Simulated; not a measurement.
C: several calculations on one system

**1. Relaxation**

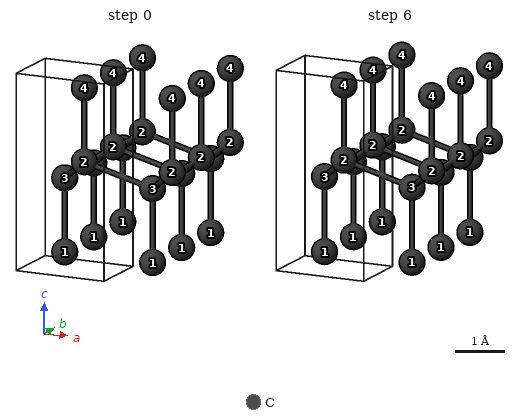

The structure of solid C (set up in P6_3/mmc) before (left) and after (right) a relaxation, at one scale.

Style: ball-and-stick. Shown: the cell of the calculation, repeated 2 × 3 × 1 with one cell outlined, slightly off an axis.

Computed with DFT PBE, scalar-relativistic, plane waves, PAW. (plane-wave cutoff 420 eV; k-point mesh 12 × 12 × 6; occupations gaussian; smearing width 0.02 eV; no spin polarisation; cell and atoms relaxed; force threshold 0.005 eV/Å; at most 80 steps)

> Summarise the run.

No atom moves by more than 0.005 Å relative to the cell. The volume changes by +0.7 %, with a = b 2.522 → 2.512 Å (−0.4 %), c 4.119 → 4.180 Å (+1.5 %). Some distances before and after: C1–C3 1.544 → 1.566 Å. The space group stays P6_3/mmc (No. 194). The energy falls by 5.9 meV per atom in 4 accepted moves (6 points after the start). Largest force component: 0.042 eV/Å at the start, 0.00025 eV/Å at the end. The pressure goes from 3.18 to 0.00 GPa. At 2 points the geometry stayed and the basis and grid were re-selected for the new cell (energy shift of 0.3 meV per atom at most each time). Cost: 2.5 s on 4 threads of AMD EPYC 7R43 64-Core Processor (Zen 3), with other jobs on the host, peak memory 0.36 GiB.

**2. Relaxation**

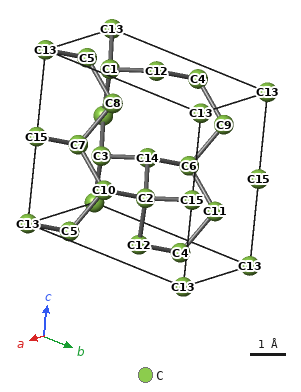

This is the input geometry for a relaxation of a defect cell of composition C. Style: ball-and-stick. Shown: the cell of the calculation (origin shifted), slightly off an axis.

Case: C vacancy, atoms relaxed.

Level of theory: DFT PBE, scalar-relativistic, plane waves, PAW.

Input
```yaml
crystal:
  lattice:
    - [1.2557817755, -2.1750778384, 4.1803567995]
    - [1.2557817755, -2.1750778384, -4.1803567995]
    - [2.5115635511, 4.3501556768, 0.0]
  atoms:
    - { symbol: C, position: [0.8646992346, 0.8019674321, 0.1666666667] }
    - { symbol: C, position: [0.3646992346, 0.3019674321, 0.6666666667] }
    - { symbol: C, position: [0.8646992346, 0.8019674321, 0.6666666667] }
    - { symbol: C, position: [0.9480325679, 0.3853007654, 0.3333333333] }
    - { symbol: C, position: [0.4480325679, 0.8853007654, 0.3333333333] }
    - { symbol: C, position: [0.9480325679, 0.3853007654, 0.8333333333] }
    - { symbol: C, position: [0.4480325679, 0.8853007654, 0.8333333333] }
    - { symbol: C, position: [0.5519674321, 0.1146992346, 0.1666666667] }
    - { symbol: C, position: [0.0519674321, 0.6146992346, 0.1666666667] }
    - { symbol: C, position: [0.5519674321, 0.1146992346, 0.6666666667] }
    - { symbol: C, position: [0.0519674321, 0.6146992346, 0.6666666667] }
    - { symbol: C, position: [0.1353007654, 0.1980325679, 0.3333333333] }
    - { symbol: C, position: [0.6353007654, 0.6980325679, 0.3333333333] }
    - { symbol: C, position: [0.1353007654, 0.1980325679, 0.8333333333] }
    - { symbol: C, position: [0.6353007654, 0.6980325679, 0.8333333333] }
basis:
  ecutwfc: 420
kpoints:
  mp_grid: { grid: [6, 6, 6] }
hamiltonian:
  xc: pbe
scf:
  occupations: { method: gaussian, width: 0.05 }
output:
  forces: true
  stress: true
  eigenvalues: true
  write_density: true
  write_potential: true
  elf: true
  volumetric_format: npy
relax:
  adjacent_minimum: "off"
  f_tol: 0.02
  max_steps: 50
```

Run as
```bash
dft run input.yaml --threads 4 --pin off --max-ram 9216MiB --backend cpu --events-out ev --progress --plain --runs-dir out
```

### Predict the outcome.

C14 moves most: 0.20 Å along [−2 −1 −3]. The cell doesn't change. Some distances before and after: C6–C14 1.566 → 1.502 Å, C4–C12 1.566 → 1.521 Å, C1–C12 1.542 → 1.504 Å, C2–C10 1.566 → 1.537 Å. Among the angles between lasting bonds that change: C12–C1–C13 109.1° → 93.3°, C12–C2–C14 109.1° → 93.5°, C1–C13–C5 109.9° → 116.0°. After 9 accepted moves (11 points after the start) the energy has fallen by 0.950 eV per cell of the calculation. The largest force component goes from 3 to 0.018 eV/Å. The line search rejected the trial step at point 2 of the run, counted from 0. 1 step only repeated the SCF at the same geometry.

Step by step:

```json
{"step": "0", "E − E(0), meV/atom": "0.00", "largest force component, eV/Å": "2.9822", "note": ""}
{"step": "1", "E − E(0), meV/atom": "-50.40", "largest force component, eV/Å": "1.0715", "note": ""}
{"step": "2", "E − E(0), meV/atom": "-42.66", "largest force component, eV/Å": "2.0652", "note": "rejected"}
{"step": "3", "E − E(0), meV/atom": "-57.94", "largest force component, eV/Å": "0.6424", "note": ""}
{"step": "4", "E − E(0), meV/atom": "-62.35", "largest force component, eV/Å": "0.2244", "note": ""}
{"step": "5", "E − E(0), meV/atom": "-62.67", "largest force component, eV/Å": "0.2369", "note": ""}
{"step": "6", "E − E(0), meV/atom": "-63.17", "largest force component, eV/Å": "0.0934", "note": ""}
{"step": "7", "E − E(0), meV/atom": "-63.21", "largest force component, eV/Å": "0.1227", "note": ""}
{"step": "8", "E − E(0), meV/atom": "-63.30", "largest force component, eV/Å": "0.0487", "note": ""}
{"step": "9", "E − E(0), meV/atom": "-63.31", "largest force component, eV/Å": "0.0520", "note": ""}
{"step": "10", "E − E(0), meV/atom": "-63.32", "largest force component, eV/Å": "0.0183", "note": ""}
{"step": "11", "E − E(0), meV/atom": "-63.32", "largest force component, eV/Å": "0.0183", "note": "same geometry, SCF repeated"}
```

The end point in the same view:

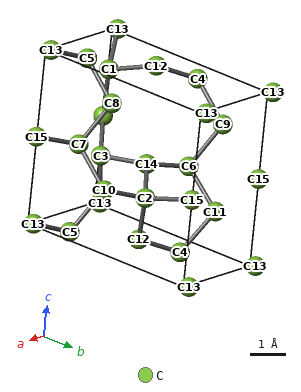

Limits of the set-up: the periodic images lie only 4.9 Å apart, so the values are limited by the cell's size.

**3. Path**

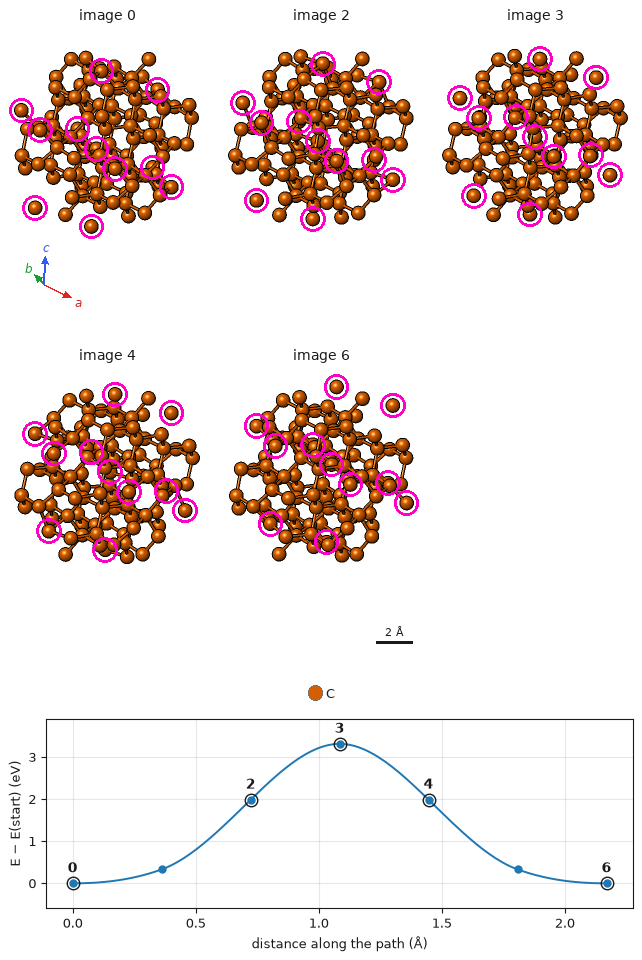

NEB run on a defect cell of composition C with a C vacancy (15 atoms in the cell). Images are numbered from 0 (start) to 6 (end). Style: ball-and-stick. Shown: the atoms within 5.2 Å of the middle of the path, slightly off an axis. The moving atom is ringed, with any periodic copies. Bonds to atoms that aren't drawn are left out.

Level of theory: DFT PBE, scalar-relativistic, plane waves, PAW.

The input:
```yaml
crystal:
  lattice:
    - [1.2557817755, -2.1750778384, 4.1803567995]
    - [1.2557817755, -2.1750778384, -4.1803567995]
    - [2.5115635511, 4.3501556768, 0.0]
  atoms:
    - { symbol: C, position: [0.8681275192, 0.7960724132, 0.1641999324] }
    - { symbol: C, position: [0.3698005789, 0.3016681861, 0.6683712772] }
    - { symbol: C, position: [0.8667030911, 0.7985706983, 0.6683712772] }
    - { symbol: C, position: [0.9441869365, 0.3806504976, 0.333029724] }
    - { symbol: C, position: [0.4523792264, 0.8888427875, 0.333029724] }
    - { symbol: C, position: [0.9472418807, 0.3820641418, 0.8293060225] }
    - { symbol: C, position: [0.448756853, 0.8883518023, 0.8371086553] }
    - { symbol: C, position: [0.5561777811, 0.1096242226, 0.1658020037] }
    - { symbol: C, position: [0.0565935024, 0.6098074707, 0.1664009732] }
    - { symbol: C, position: [0.5502154283, 0.114349285, 0.6673551682] }
    - { symbol: C, position: [0.0530058832, 0.6171397398, 0.6673551682] }
    - { symbol: C, position: [0.1078029963, 0.1826396422, 0.3550660626] }
    - { symbol: C, position: [0.6724264204, 0.7472630663, 0.3550660626] }
    - { symbol: C, position: [0.1057729477, 0.1837976986, 0.7895706464] }
    - { symbol: C, position: [0.63610972, 0.6971909158, 0.8333006358] }
basis:
  ecutwfc: 420
kpoints:
  mp_grid: { grid: [6, 6, 6] }
hamiltonian:
  xc: pbe
scf:
  occupations: { method: gaussian, width: 0.05 }
output:
  forces: true
neb:
  images: 5
  f_tol: 0.05
  max_iterations: 60
  order_check: false
  final_atoms:
    - { symbol: C, position: [0.8638902846, 0.8028090902, 0.1666993748] }
    - { symbol: C, position: [0.3921969887, 0.317360352, 0.6449339597] }
    - { symbol: C, position: [0.8275736077, 0.752736971, 0.6449339597] }
    - { symbol: C, position: [0.9497845622, 0.3856507051, 0.3326448173] }
    - { symbol: C, position: [0.4469941121, 0.8828602551, 0.3326448173] }
    - { symbol: C, position: [0.9438221969, 0.3903757816, 0.8341979785] }
    - { symbol: C, position: [0.4434065036, 0.8901925306, 0.8335990342] }
    - { symbol: C, position: [0.552758123, 0.1179358602, 0.1706939832] }
    - { symbol: C, position: [0.0512431407, 0.6116481884, 0.1628913291] }
    - { symbol: C, position: [0.5558130518, 0.119349492, 0.6669702734] }
    - { symbol: C, position: [0.0476207814, 0.6111572215, 0.6669702734] }
    - { symbol: C, position: [0.1301994184, 0.1983317983, 0.3316287193] }
    - { symbol: C, position: [0.633296921, 0.7014293009, 0.3316287193] }
    - { symbol: C, position: [0.3942270554, 0.3162022895, 1.2104293449] }
    - { symbol: C, position: [0.6318724871, 0.7039275957, 0.8358000828] }
  climbing: immediate
```

Launched with:
```bash
dft run input.yaml --threads 4 --pin off --max-ram 9216MiB --backend cpu --events-out ev --progress --plain --runs-dir out
```

Q: Read off the barrier and say what moves.

A: The barrier is about 3.31 eV in both directions, with image 3 at the top; the ends have the same energy. It is a vacancy jump: a nearby atom moves into the empty site and leaves its own site empty. A C atom travels furthest, 1.94 Å from end to end, along [2 1 3], on a straight line. At the highest image its nearest neighbour (C) is 1.93 Å away, against 1.50 Å at the start, and the surrounding atoms stand up to 0.11 Å off the mean of their end positions. Breaking: 3 C–C (1.50 → 2.74–2.84 Å). Forming: 3 C–C (2.74–2.84 → 1.50 Å). The band converged in 6 iterations, with a climbing image at the top.

Limits of the set-up: the periodic images lie only 4.9 Å apart, so the values are limited by the cell's size.
